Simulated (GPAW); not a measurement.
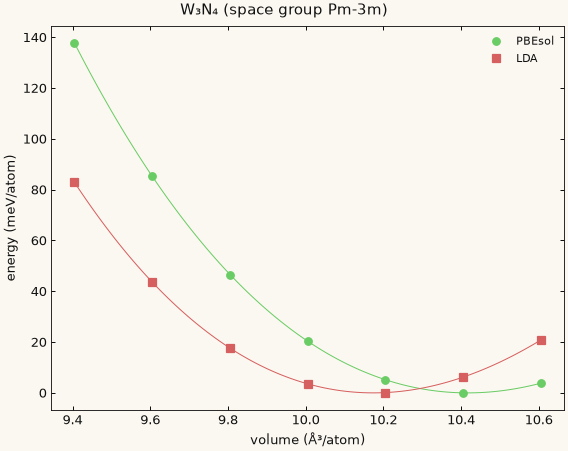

The figure shows the energy against volume, with one curve for each functional, for W₃N₄ (space group Pm-3m).

Calculation (GPAW 26.7.0): PAW DFT in plane waves, on a grid or in atomic orbitals, no spin polarisation; energies at scaled volumes of the given cell, shape and fractions fixed, counted from the fit's minimum, third-order Birch-Murnaghan fit. All runs: no spin polarisation.

- occupations: Fermi–Dirac
- smearing width: 0.05 eV
- wave cutoff: 800 eV

Settings that differ: PBEsol: k mesh 7×7×7, potentials PAW-data-sets-made-by gpaw-setup-for-the-functional; LDA: k mesh 5×5×5, potentials GPAW-PAW-data-sets-(gpaw-data-1.2.1).

Tabulate the plotted points.

PBEsol:
| volume (Å³/atom) | energy (meV/atom) |
| --- | --- |
| 9.40 | 138 |
| 9.61 | 85 |
| 9.81 | 47 |
| 10.01 | 20 |
| 10.21 | 5 |
| 10.41 | 0 |
| 10.61 | 4 |

LDA:
| volume (Å³/atom) | energy (meV/atom) |
| --- | --- |
| 9.40 | 82.84 |
| 9.61 | 43.61 |
| 9.81 | 17.55 |
| 10.01 | 3.61 |
| 10.21 | 0.11 |
| 10.41 | 6.20 |
| 10.61 | 20.87 |

Wall time of the runs with 7 atoms in the input: LDA equation of state, 4.3 min; PBEsol equation of state, 8.7 min. They ran on one thread of Arm Neoverse V2. This isn't a like-for-like benchmark. The hosts were shared with other jobs.
